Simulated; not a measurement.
# Run report: ZrSiO$_{4}$, band-structure calculation (part 2 of 2)

ZrSiO$_{4}$ (12 atoms in the cell); DFT, dielectric-dependent PBE0 (fraction 1/eps_inf of PBE), plane waves, PAW, no spin polarisation; cutoff 420 eV, 4×4×4 k-mesh, fixed occupations. The structure derives from an entry of the Crystallography Open Database. The geometry comes from this level: r2SCAN.

Geometry of the input (Å; fractional positions):
```
-3.3118  3.3118  2.9943
3.3118  -3.3118  2.9943
3.3118  3.3118  -2.9943
Zr 0.7500  0.2500  0.5000
Zr 0.0000  0.0000  0.0000
Si 0.2500  0.7500  0.5000
Si 0.5000  0.5000  0.0000
O  0.1369  0.3209  0.8160
O  0.0709  0.7549  0.6840
O  0.5049  0.3209  0.1840
O  0.0709  0.3869  0.3160
O  0.6131  0.9291  0.6840
O  0.6791  0.8631  0.1840
O  0.2451  0.9291  0.3160
O  0.6791  0.4951  0.8160
```

Output, continued
```
--- Forces (eV/Å), atoms counted from 1 ---
  atom   1  Zr    -0.00000000    -0.00000000     0.00000000
  atom   2  Zr     0.00000000    -0.00000000     0.00000000
  atom   3  Si     0.00000000    -0.00000000     0.00000000
  atom   4  Si     0.00000000    -0.00000000     0.00000000
  atom   5  O      0.00000000     0.01684762    -0.06775577
  atom   6  O     -0.01684762    -0.00000000    -0.06775577
  atom   7  O      0.00000000    -0.01684762    -0.06775577
  atom   8  O      0.01684762     0.00000000    -0.06775577
  atom   9  O     -0.00000000    -0.01684762     0.06775577
  atom  10  O     -0.01684762    -0.00000000     0.06775577
  atom  11  O     -0.00000000     0.01684762     0.06775577
  atom  12  O      0.01684762     0.00000000     0.06775577
  max |Σ_I F_I| component: 1.33e-17 eV/Å
--- Stress (GPa, compression-positive) ---
       -1.118750      -0.000000       0.000000
       -0.000000      -1.118750       0.000000
       -0.000000      -0.000000      -1.694118
  P = ⅓ Tr σ = -1.3105 GPa (-13.105 kbar)
--- Band table (eV; the first three rows and the last of 13) ---
  k-point 0: bands = ["-43.8532", "-43.8226", "-20.8210", "-20.8210", "-20.6732", "-20.6165", "-20.4923", "-20.4923", "-14.0663", "-13.1357", "-12.2154", "-11.9801", "-11.6400", "-11.6400", "-11.4154", "-11.4154", "-1.3777", "0.2601", "0.4239", "0.9475", "0.9475", "1.6288", "2.1641", "2.1951", "3.2090", "3.2365", "3.2365", "3.4217", "3.9407", "3.9407", "4.8298", "4.8298", "5.6231", "5.6473", "5.6473", "5.8415", "5.8757", "5.9291", "5.9291", "6.4762", "13.8940", "14.2495", "14.3071", "14.3071", "15.1791", "15.4030", "15.4066"]
  k-point 1: bands = ["-43.8488", "-43.8271", "-20.8364", "-20.7801", "-20.6995", "-20.6008", "-20.5492", "-20.4649", "-13.8271", "-13.1335", "-12.1021", "-11.9429", "-11.7664", "-11.7036", "-11.6465", "-11.5359", "-0.9002", "0.5357", "0.8232", "0.9078", "0.9722", "2.1188", "2.2922", "2.4947", "2.5072", "2.6053", "3.3603", "3.5462", "3.7675", "4.0463", "4.6818", "5.0103", "5.2868", "5.3960", "5.4805", "5.5621", "5.6068", "5.7595", "5.8633", "6.2189", "13.7533", "13.9107", "14.3055", "14.3229", "15.1988", "15.2462", "15.6549"]
  k-point 2: bands = ["-43.8379", "-43.8379", "-20.8016", "-20.8016", "-20.6725", "-20.6725", "-20.4985", "-20.4985", "-13.3404", "-13.3404", "-11.9026", "-11.9026", "-11.8435", "-11.8435", "-11.8154", "-11.8154", "0.1260", "0.1260", "1.3951", "1.3951", "1.5024", "1.5024", "1.8634", "1.8634", "2.9327", "2.9327", "3.5379", "3.5379", "3.8603", "3.8603", "4.4112", "4.4112", "5.1227", "5.1227", "5.4615", "5.4615", "5.5079", "5.5079", "5.8410", "5.8410", "13.6641", "13.6641", "14.6562", "14.6562", "14.6783", "14.6783", "16.0967"]
  k-point 12: bands = ["-43.8379", "-43.8379", "-20.8466", "-20.8466", "-20.6486", "-20.6486", "-20.4717", "-20.4717", "-13.5658", "-13.5658", "-12.1519", "-12.1519", "-11.5441", "-11.5441", "-11.5202", "-11.5202", "-0.7593", "-0.7593", "1.2099", "1.2099", "1.4729", "1.4729", "2.6667", "2.6667", "3.2427", "3.2427", "3.4668", "3.4668", "4.5480", "4.5480", "4.6274", "4.6274", "4.9093", "4.9093", "5.0184", "5.0184", "5.3219", "5.3219", "5.6824", "5.6824", "14.4045", "14.4045", "14.7750", "14.7750", "14.8118", "14.8118", "15.6272"]
```

File rho_z.tsv
```
# z_ang	rho[e/angstrom^3]
# format = dft-planar-average/11
# lattice	-3.311782876	3.311782876	2.994283887
# lattice	3.311782876	-3.311782876	2.994283887
# lattice	3.311782876	3.311782876	-2.994283887
# sites	12
# site	40	0.000000000	3.311782876	1.497141943
# site	40	0.000000000	0.000000000	0.000000000
# site	14	3.311782876	0.000000000	1.497141943
# site	14	0.000000000	0.000000000	2.994283887
# site	8	3.311782876	2.092855066	-1.072518294
# site	8	4.530710686	0.000000000	0.424623649
# site	8	0.000000000	1.218927810	1.921765593
# site	8	2.092855066	-0.000000000	0.424623649
# site	8	3.311782876	1.218927810	2.569660238
# site	8	1.218927810	0.000000000	4.066802181
# site	8	3.311782876	-1.218927810	2.569660238
# site	8	2.092855066	3.311782876	1.072518294
0.000000	4.399741e-1
0.138973	4.485535e-1
0.277946	4.726561e-1
0.416919	5.106832e-1
0.555892	5.612669e-1
0.694865	6.178319e-1
0.833837	6.698511e-1
0.972810	7.101109e-1
1.111783	7.386361e-1
1.250756	7.577926e-1
1.389729	7.651498e-1
1.528702	7.577926e-1
1.667675	7.386361e-1
1.806648	7.101109e-1
1.945621	6.698511e-1
2.084594	6.178319e-1
2.223566	5.612669e-1
2.362539	5.106832e-1
2.501512	4.726561e-1
2.640485	4.485535e-1
2.779458	4.399741e-1
2.918431	4.485535e-1
3.057404	4.726561e-1
3.196377	5.106832e-1
3.335350	5.612669e-1
3.474323	6.178319e-1
3.613295	6.698511e-1
3.752268	7.101109e-1
3.891241	7.386361e-1
4.030214	7.577926e-1
4.169187	7.651498e-1
4.308160	7.577926e-1
4.447133	7.386361e-1
4.586106	7.101109e-1
4.725079	6.698511e-1
4.864052	6.178319e-1
5.003024	5.612669e-1
5.141997	5.106832e-1
5.280970	4.726561e-1
5.419943	4.485535e-1
```

File v_z.tsv
```
# z_ang	v_es[eV]	v_tot[eV]
# format = dft-planar-average/11
# xc	{"exchange":"pbe","correlation":"pbe","exx":{"coeff":0.24102788229419966,"omega":null}}
# density_cutoff_ev	1680
# datasets	Zr=:simpson_from_first_knot:soft:fock:shift=0	Si=:simpson_from_first_knot:soft:fock:shift=0	O=:simpson_from_first_knot:soft:fock:shift=0
# lattice	-3.311782876	3.311782876	2.994283887
# lattice	3.311782876	-3.311782876	2.994283887
# lattice	3.311782876	3.311782876	-2.994283887
# sites	12
# site	40	0.000000000	3.311782876	1.497141943
# site	40	0.000000000	0.000000000	0.000000000
# site	14	3.311782876	0.000000000	1.497141943
# site	14	0.000000000	0.000000000	2.994283887
# site	8	3.311782876	2.092855066	-1.072518294
# site	8	4.530710686	0.000000000	0.424623649
# site	8	0.000000000	1.218927810	1.921765593
# site	8	2.092855066	-0.000000000	0.424623649
# site	8	3.311782876	1.218927810	2.569660238
# site	8	1.218927810	0.000000000	4.066802181
# site	8	3.311782876	-1.218927810	2.569660238
# site	8	2.092855066	3.311782876	1.072518294
0.000000	1.911763e0	-6.215834e0
0.138973	2.100596e0	-6.035775e0
0.277946	2.362612e0	-5.838380e0
0.416919	2.622746e0	-5.709120e0
0.555892	3.122814e0	-5.351369e0
0.694865	3.806412e0	-4.814316e0
0.833837	4.555196e0	-4.234392e0
0.972810	5.027257e0	-3.936585e0
1.111783	5.034149e0	-4.082374e0
1.250756	4.957544e0	-4.262250e0
1.389729	4.947020e0	-4.308011e0
1.528702	4.957544e0	-4.262250e0
1.667675	5.034149e0	-4.082374e0
1.806648	5.027257e0	-3.936585e0
1.945621	4.555196e0	-4.234392e0
2.084594	3.806412e0	-4.814316e0
2.223566	3.122814e0	-5.351369e0
2.362539	2.622746e0	-5.709120e0
2.501512	2.362612e0	-5.838380e0
2.640485	2.100596e0	-6.035775e0
2.779458	1.911763e0	-6.215834e0
2.918431	2.100596e0	-6.035775e0
3.057404	2.362612e0	-5.838380e0
3.196377	2.622746e0	-5.709120e0
3.335350	3.122814e0	-5.351369e0
3.474323	3.806412e0	-4.814316e0
3.613295	4.555196e0	-4.234392e0
3.752268	5.027257e0	-3.936585e0
3.891241	5.034149e0	-4.082374e0
4.030214	4.957544e0	-4.262250e0
4.169187	4.947020e0	-4.308011e0
4.308160	4.957544e0	-4.262250e0
4.447133	5.034149e0	-4.082374e0
4.586106	5.027257e0	-3.936585e0
4.725079	4.555196e0	-4.234392e0
4.864052	3.806412e0	-4.814316e0
5.003024	3.122814e0	-5.351369e0
5.141997	2.622746e0	-5.709120e0
5.280970	2.362612e0	-5.838380e0
5.419943	2.100596e0	-6.035775e0
```

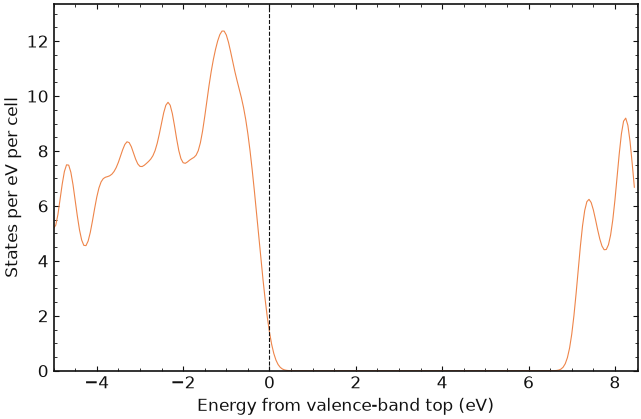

Figure 1. Density of states (the curve is built from the levels of the k mesh with Gaussians 0.4 eV wide, which also blur the band edges), with energies from the valence-band top. There is a gap of 7.15 eV on the k-point mesh. Small ripples come from the finite k-point mesh.

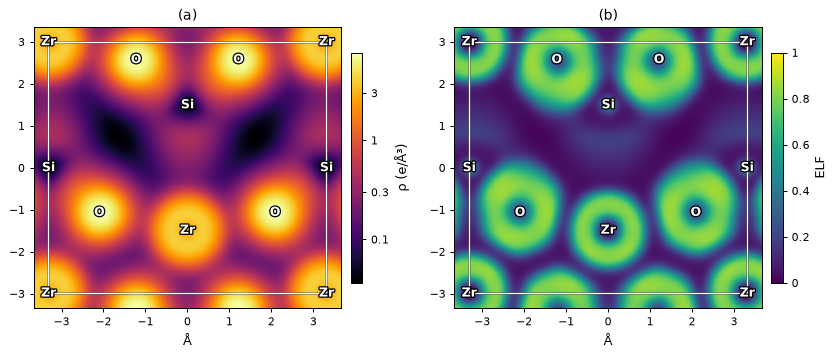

Figure 2. (a) valence charge density (pseudo); (b) electron localisation function on the (010) plane of the conventional cell. Zr–O (2.14 Å): ρ is about 0.59 e/Å³ halfway; the ELF peaks at about 0.85 in the valence shell of O, 0.6 Å from its nucleus, and drops to about 0.20 between the two atoms. Zr–O (2.28 Å): the density is about 0.44 e/Å³ at the midpoint; the ELF peaks at about 0.85 in the valence shell of O, 0.7 Å from its nucleus, and drops to about 0.15 between the two atoms. Away from the nuclei the density in this plane falls to 0.04 e/Å³ at its lowest. The strong features right at Zr lie inside the PAW spheres (semicore, d or f shells) and say nothing about bonding. The plotted fields are those of the smooth pseudo-waves, so they aren't physical inside the PAW spheres.

Key numbers

```json
{"quantity": "outcome", "value": "converged"}
{"quantity": "space group (tolerance 0.01 Å)", "value": "I4₁/amd (141)"}
{"quantity": "electrons treated", "value": "80"}
{"quantity": "free energy", "value": "−14201.8262 eV"}
{"quantity": "Fermi energy", "value": "6.476 eV"}
{"quantity": "gap on the k-point mesh", "value": "7.15 eV"}
{"quantity": "pressure", "value": "−1.31 GPa"}
{"quantity": "largest force (length of the vector)", "value": "0.070 eV/Å"}
{"quantity": "wall time", "value": "2.8 min (CPU time 11 min)"}
{"quantity": "peak memory", "value": "2.4 GiB"}
```

The program warns: the exchange loop's threshold is looser than advised for the stress; the SCF threshold is looser than advised for the printed stress.

Hardware used: 4 threads of Arm Neoverse V1. The host was shared with other jobs. The program was a development build.
